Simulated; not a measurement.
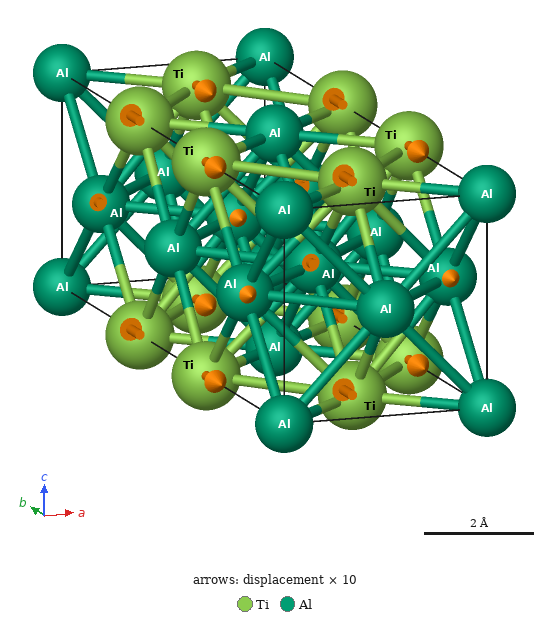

This is a relaxation of a crystal of TiAl2 (set up in Cmmm). The starting structure is drawn; orange arrows show the displacements (the part carried along by the change of the cell is left out), 10 times their true length.

A ball-and-stick model of the conventional cell (2 times the calculation's cell), seen slightly off an axis. Lengths and directions refer to the drawn axes.

Case: relaxed ecut: 350 eV.

These are results of DFT PBEsol, scalar-relativistic, plane waves, PAW, not measurements.

Input file:
```yaml
crystal:
  lattice:
    - [1.97955, -6.0472, 0.0]
    - [1.97955, 6.0472, 0.0]
    - [0.0, 0.0, 4.0315]
  atoms:
    - { symbol: Ti, position: [0.649, 0.351, 0.0] }
    - { symbol: Ti, position: [0.351, 0.649, 0.0] }
    - { symbol: Al, position: [0.0, 0.0, 0.0] }
    - { symbol: Al, position: [0.824, 0.176, 0.5] }
    - { symbol: Al, position: [0.176, 0.824, 0.5] }
    - { symbol: Al, position: [0.5, 0.5, 0.5] }
basis:
  ecutwfc: 350
kpoints:
  mp_grid: { grid: [10, 10, 10] }
hamiltonian:
  xc: pbesol
scf:
  occupations: { method: gaussian, width: 0.1 }
output:
  forces: true
  stress: true
  eigenvalues: true
relax:
  adjacent_minimum: "off"
  f_tol: 0.01
  max_steps: 60
  cell: { stress_tol: 0.05 }
```

Launched with:
```bash
dft run input.yaml --threads 1 --pin off --max-ram 2560MiB --backend cpu --events-out ev --progress --plain --runs-dir out
```

**Atoms of which element are displaced furthest, and by how much?**

Titanium: up to 0.087 Å, against 0.038 Å for aluminium.

**What did the optimiser do to the structure, and how much energy did it gain?**

After 5 accepted moves (8 points after the start) the energy has fallen by 20.0 meV per atom. The largest force component goes from 0.86 to 0.00077 eV/Å. Pressure: −2.83 GPa at the start and −0.01 GPa at the end. The line search rejected the trial step at point 1 of the run, counted from 0. At 2 points the geometry stayed and the basis and grid were re-selected for the new cell (energy shift of 2.3 meV per atom at most each time). The largest moves relative to the cell, 0.087 Å, are those of Ti1 and Ti2. Ti2 goes along +b. By element the largest moves are Ti 0.087 Å, Al 0.038 Å. Cell: a 3.959 → 3.900 Å (−1.5 %), b 12.094 → 12.053 Å (−0.3 %), c 4.032 → 3.972 Å (−1.5 %). Volume −3.3 %. Some distances before and after: Ti1–Ti2 3.144 → 2.986 Å, Ti1–Al4 2.923 → 2.862 Å, Ti1–Al5 2.844 → 2.790 Å, Al3–Al4 2.932 → 2.878 Å. The space group stays Cmmm (No. 65).

Limits of the set-up: the cutoff lies below the recommended one.

The PBEsol cell relaxation behind this (6 atoms in its input) took 6.4 min of wall time on one thread of Intel Xeon at 2.5 GHz (Skylake/Cascade Lake), with a peak memory of 0.58 GiB. The host was shared, so the time is rough. The program was a development build.
